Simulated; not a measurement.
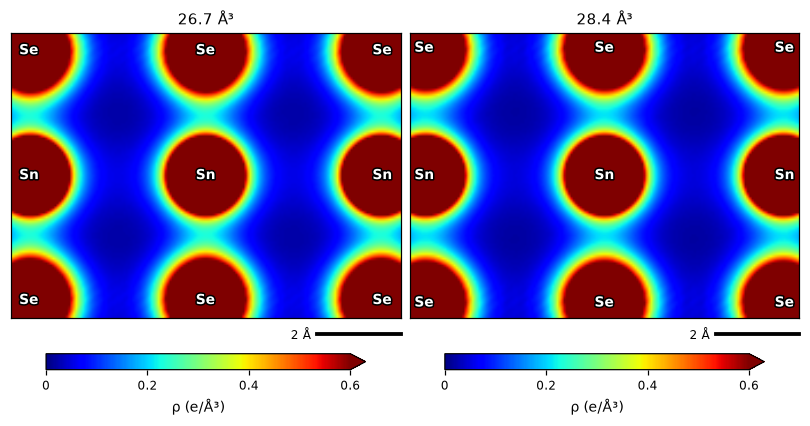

SnSe. The valence electron density of cells scaled evenly to different volumes (given per atom above each panel), on the (101̄) plane of each (indices in the axes of the cell below), at one length scale and on one colour scale.

Theory: Kohn-Sham DFT of a periodic cell, revPBE, built-in PAW.

The density is the valence pseudo-density of a PAW calculation; it isn't the true density close to the nuclei.

The largest cell:

```
Sn Se
1.0
     0.00000    3.04961    3.04961
     3.04961    0.00000    3.04961
     3.04961    3.04961    0.00000
Sn Se
1 1
Direct
  0.00000 0.00000 0.00000
  0.50000 0.50000 0.50000
```

| volume (Å³/atom) | Sn–Se contact in the plane (Å) | ρ at its midpoint (e/Å³) | pressure (GPa) | gap on the mesh (eV) | 
| --- | --- | --- | --- | --- |
| 26.73 | 2.990 | 0.234 | 3.2 | 0.64 | 
| 27.27 | 3.010 | ? | ? | ? | 
| 28.36 | 3.050 | 0.213 | 0.2 | 0.38 | 

> Estimate the missing row, and compare with the calculation.

Over the known rows ln ρ falls by 1.57 per Å of Sn–Se distance (the line through the two), which gives 0.227 e/Å³ at 3.010 Å; the calculation gives 0.227 e/Å³. For the pressure, a straight line in volume between the neighbouring rows gives 2.2 GPa; the calculation gives 2.1. For the gap on the mesh, a straight line in volume between the neighbouring rows gives 0.55 eV; the calculation gives 0.55.

Cost: 3 timed runs behind this (revPBE single point; inputs of 2 atoms) needed 2.2 s of wall time each, on 2 threads of Arm Neoverse N1. Launch command: `dft run input.yaml --threads 2 --pin off --max-ram 5120MiB --backend cpu --events-out ev --progress --plain --runs-dir out`. The hosts were shared with other jobs. The program was a development build.
